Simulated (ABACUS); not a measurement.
Electronic-structure run, with input and output: Fe (part 2 of 2)

The same run, continued: Fe (P6₃/mmc, 2 atoms in the cell); Kohn-Sham DFT of a periodic cell, r2SCAN, SG15 ONCV 1.2 PBE, spin-polarised (ABACUS 3.10.1); cutoff 1360.57 eV, fermi-dirac of 0.05 eV, collinear spins. The structure derives from a Materials Project entry. It belongs to a series of runs on one base structure; here: bands on the converged density.

Geometry of the input (Å; fractional positions):
```
2.4342  0.0000  0.0000
-1.2171  2.1080  0.0000
0.0000  0.0000  3.8419
Fe 0.6667  0.3333  0.7500
Fe 0.3333  0.6667  0.2500
```

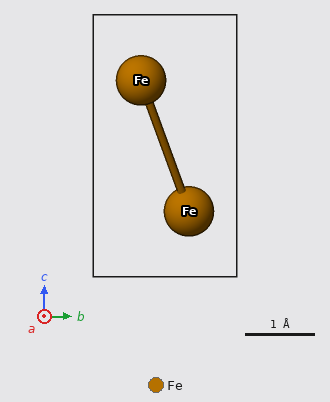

Fig. 1: The input geometry (ball-and-stick view of the cell of the calculation, along the a axis).

## The program's output, continued
```
----------------------------------------------------------
     Energy           Rydberg                 eV
----------------------------------------------------------
 E_KohnSham     -473.3302617880      -6439.9885961486
 E_KS(sigma->0) -473.3294369823      -6439.9773740914
 E_Harris       -473.3302617880      -6439.9885961486
 E_band         -25.1296831201       -341.9068793682
 E_one_elec     -160.0833410682      -2178.0455934053
 E_Hartree      102.3498076520       1392.5405732713
 E_xc           -50.6985912156       -689.7897211053
 E_Ewald        -364.8964875448      -4964.6714107948
 E_entropy(-TS) -0.0016496114        -0.0224441144
 E_descf        0.0000000000         0.0000000000
 E_exx          0.0000000000         0.0000000000
 E_Fermi        1.6996703742         23.1252018110
----------------------------------------------------------

 charge density convergence is achieved
 final etot is -6439.9885961 eV
 EFERMI = 23.125201811 eV

 STATE ENERGY(eV) AND OCCUPATIONS    NSPIN == 2
SPIN UP :
 1/93 kpoint (Cartesian) = 0.0000 0.0000 0.0000 (565 pws)
       1       -68.9334      0.0107527
       2       -68.7727      0.0107527
       3       -34.6187      0.0107527
       4       -34.2351      0.0107527
       5       -34.2351      0.0107527
       6       -34.1282      0.0107527
       7       -34.1282      0.0107527
       8       -33.8998      0.0107527
       9        13.0445      0.0107527
      10        16.3534      0.0107527
      11        19.1889      0.0107527
      12        19.1889      0.0107527
      13        19.5679      0.0107527
      14        19.6536      0.0107527
      15        19.6536      0.0107527
      16        20.0573      0.0107527
      17        20.0573      0.0107527
      18        21.6727      0.0107527
      19        21.6727      0.0107527
      20        23.1603     0.00356394
      21        31.3940    1.61953e-74
      22        45.8925        0.00000
      23        50.0349        0.00000
      24        50.2290        0.00000
      25        50.2290        0.00000
      26        50.8406        0.00000
      27        51.9241        0.00000
      28        51.9241        0.00000
      29        56.5203        0.00000

 2/93 kpoint (Cartesian) = 0.020541 0.011859 0.0000 (567 pws)
       1       -68.9306      0.0107527
       2       -68.7715      0.0107527
       3       -34.6133      0.0107527
       4       -34.2461      0.0107527
       5       -34.2389      0.0107527
       6       -34.1396      0.0107527
       7       -34.1297      0.0107527
       8       -33.9023      0.0107527
       9        13.1428      0.0107527
      10        16.4145      0.0107527
      11        19.0851      0.0107527
      12        19.2428      0.0107527
      13        19.6243      0.0107527
      14        19.6599      0.0107527
      15        19.7006      0.0107527
      16        20.0031      0.0107527
      17        20.0208      0.0107527
      18        21.2614      0.0107527
      19        21.6907      0.0107527
      20        23.6858    1.45257e-07
      21        31.4052    1.29554e-74
      22        45.3862        0.00000
      23        48.2150        0.00000
      24        48.8834        0.00000
      25        50.8420        0.00000
      26        50.8477        0.00000
      27        53.4279        0.00000
      28        53.9302        0.00000
      29        55.2819        0.00000

 3/93 kpoint (Cartesian) = 0.041082 0.023719 0.0000 (567 pws)
       1       -68.9222      0.0107527
       2       -68.7684      0.0107527
       3       -34.5971      0.0107527
       4       -34.2779      0.0107527
       5       -34.2497      0.0107527
       6       -34.1726      0.0107527
       7       -34.1343      0.0107527
       8       -33.9097      0.0107527
       9        13.4330      0.0107527
      10        16.5854      0.0107527
      11        18.8758      0.0107527
      12        19.4012      0.0107527
      13        19.5539      0.0107527
      14        19.7918      0.0107527
      15        19.8374      0.0107527
      16        19.8388      0.0107527
      17        19.9196      0.0107527
      18        20.6662      0.0107527
      19        21.7379      0.0107527
      20        24.6741    3.78395e-16
      21        31.4431    6.07325e-75
      22        43.7558        0.00000
      23        46.9385        0.00000
      24        47.1010        0.00000
      25        50.7247        0.00000
      26        51.5349        0.00000
      27        52.7889        0.00000
      28        55.6295        0.00000
      29        56.3087        0.00000

 4/93 kpoint (Cartesian) = 0.061623 0.035578 0.0000 (569 pws)
       1       -68.9089      0.0107527
       2       -68.7636      0.0107527
       3       -34.5710      0.0107527
       4       -34.3277      0.0107527
       5       -34.2663      0.0107527
       6       -34.2235      0.0107527
       7       -34.1416      0.0107527
       8       -33.9221      0.0107527
       9        13.8990      0.0107527
      10        16.8249      0.0107527
      11        18.6448      0.0107527
      12        19.3354      0.0107527
      13        19.4615      0.0107527
      14        19.6542      0.0107527
      15        19.7739      0.0107527
      16        20.0588      0.0107527
      17        20.0639      0.0107527
      18        20.2992      0.0107527
      19        21.8002      0.0107527
      20        25.8065    5.52499e-26
      21        31.5218    1.25706e-75
      22        41.5687        0.00000
      23        45.4276        0.00000
      24        46.2562        0.00000
      25        49.3978        0.00000
      26        51.1786        0.00000
      27        52.2050        0.00000
      28        56.1261        0.00000
      29        56.9838        0.00000

 5/93 kpoint (Cartesian) = 0.082164 0.047437 0.0000 (579 pws)
       1       -68.8918      0.0107527
       2       -68.7579      0.0107527
       3       -34.5365      0.0107527
       4       -34.3910      0.0107527
       5       -34.2867      0.0107527
       6       -34.2866      0.0107527
       7       -34.1514      0.0107527
       8       -33.9395      0.0107527
       9        14.5093      0.0107527
      10        17.0468      0.0107527
      11        18.4606      0.0107527
      12        18.7633      0.0107527
      13        19.3929      0.0107527
      14        19.6054      0.0107527
      15        19.9845      0.0107527
      16        20.0976      0.0107527
      17        20.3449      0.0107527
      18        20.3489      0.0107527
      19        21.8642      0.0107527
      20        27.0238    1.47366e-36
      21        31.6642    7.28759e-77
      22        39.3607        0.00000
      23        43.8940        0.00000
      24        45.6699        0.00000
      25        47.0457        0.00000
      26        50.5174        0.00000
      27        52.0409        0.00000
      28        55.9618        0.00000
      29        56.0165        0.00000

 6/93 kpoint (Cartesian) = 0.10270 0.059297 0.0000 (584 pws)
       1       -68.8721      0.0107527
       2       -68.7521      0.0107527
       3       -34.4953      0.0107527
       4       -34.4617      0.0107527
       5       -34.3558      0.0107527
       6       -34.3086      0.0107527
       7       -34.1626      0.0107527
       8       -33.9615      0.0107527
       9        15.2006      0.0107527
      10        17.1303      0.0107527
      11        18.2203      0.0107527
      12        18.4131      0.0107527
      13        19.4074      0.0107527
      14        19.4332      0.0107527
      15        19.9457      0.0107527
      16        20.3667      0.0107527
      17        20.6756      0.0107527
      18        20.7176      0.0107527
      19        21.9217      0.0107527
      20        28.3047    1.10359e-47
      21        31.7555    1.17471e-77
      22        37.2501        0.00000
      23        42.5114        0.00000
      24        44.8511        0.00000
      25        44.9538        0.00000
      26        49.7226        0.00000
      27        50.8326        0.00000
      28        54.9973        0.00000
      29        55.8435        0.00000

[... levels at 180 further k points ...]

 --------------------------------------------
 !FINAL_ETOT_IS -6439.988596148612 eV
 --------------------------------------------

 Output bands in file: OUT.Fe/BANDS_1.dat

 Output bands in file: OUT.Fe/BANDS_2.dat
```

## Standard output
```
ABACUS v3.10.1

               Atomic-orbital Based Ab-initio Computation at UStc

 dft_functional readin is: MGGA_X_R2SCAN+MGGA_C_R2SCAN
 dft_functional in pseudopot file is: PBE
 Please make sure this is what you need

%%%%%%%%%%%%%%%%%%%%%%%%%%%%%%%%%%%%%%%%%%%%%%%%%%%%%%%%%%%%%%%%%%%%%%%%%%%%%%%%%%%%%%%%%%%%%%%%%%%%%%%%%
 Warning: the number of valence electrons in pseudopotential > 8 for Fe: [Ar] 3d6 4s2
 Pseudopotentials with additional electrons can yield (more) accurate outcomes, but may be less efficient.
 If you're confident that your chosen pseudopotential is appropriate, you can safely ignore this warning.
%%%%%%%%%%%%%%%%%%%%%%%%%%%%%%%%%%%%%%%%%%%%%%%%%%%%%%%%%%%%%%%%%%%%%%%%%%%%%%%%%%%%%%%%%%%%%%%%%%%%%%%%%

 UNIFORM GRID DIM        : 30 * 30 * 48
 UNIFORM GRID DIM(BIG)   : 6 * 6 * 12
func,idMGGA_X_R2SCAN 497
func,idMGGA_C_R2SCAN 498
 ---------------------------------------------------------
 ---------------------------------------------------------
 SPIN    KPOINTS         PROCESSORS  THREADS     NBASE
 2       186             4           4           52
 ---------------------------------------------------------
 Use Systematically Improvable Atomic bases
 ---------------------------------------------------------
 ELEMENT ORBITALS        NBASE       NATOM       XC
 Fe      3s2p2d1f-7au    26          2
 ---------------------------------------------------------
 Initial plane wave basis and FFT box
 ---------------------------------------------------------
 -------------------------------------------
 NONSELF-CONSISTENT :
 -------------------------------------------
 START CHARGE      : file
 ITER      TMAG       AMAG        ETOT/eV          EDIFF/eV         DRHO         DKIN
 GE1      5.25e+00   5.60e+00  -6.43998860e+03   0.00000000e+00   0.0000e+00   0.0000e+00
```

## Summary

- outcome: converged
- space group (tolerance 0.01 Å): P6₃/mmc (194)
- electrons treated: 32
- Fermi energy of the self-consistent step: 23.122 eV
- net moment of the cell: 5.25 μB
- integrated absolute moment: 5.60 μB

## Notes

Points of doubt noted for this run: home made orbitals.

Hardware used: 4 MPI ranks of Intel Xeon Platinum 8488C (Sapphire Rapids). The host was shared with other jobs.
